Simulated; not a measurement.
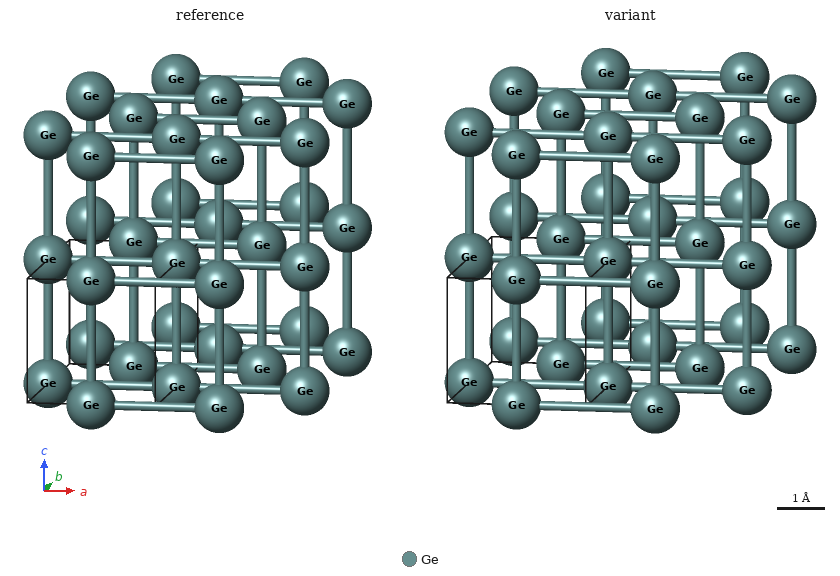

Left: a symmetric starting cell of Ge. Right: the same structure after one change, at the same scale. A ball-and-stick model of the conventional cell (2 times the calculation's cell), repeated 2 × 2 × 2 with one cell outlined, seen slightly off an axis. Lengths and directions refer to the drawn axes.

Computed with DFT PBEsol, scalar-relativistic, plane waves, PAW. Set-up: plane-wave cutoff 420 eV; k-point mesh 16 × 16 × 16; occupations gaussian; smearing width 0.1 eV; no spin polarisation.

> What was changed?

The cell is strained by +8.2 % along a, +5.4 % along b, +0.8 % along c (volume +14.9 %), the atoms keeping their fractional coordinates. No relaxation follows. The starting cell wasn't computed here and needn't be at equilibrium, so the pressure needn't be due to the change alone.

> And its effect?

The pressure is −9.7 GPa (not all of it need come from the change, since the unchanged cell can be under pressure at this level too). The principal stresses (compression positive) are −6.0 GPa along c, −11.2 GPa along b, −12.0 GPa along a. All forces vanish by symmetry. Some distances before and after: Ge–Ge 2.794 → 3.024 Å, Ge–Ge 2.698 → 2.720 Å. The space group stays Cmmm (No. 65).

Run time: the PBEsol single point behind this took 18 s (wall time) on one thread (processor not recorded). The command was `dft run input.yaml --threads 1 --pin off --max-ram 1331MiB --backend cpu --events-out ev --progress --plain --runs-dir out`. The program was a development build.
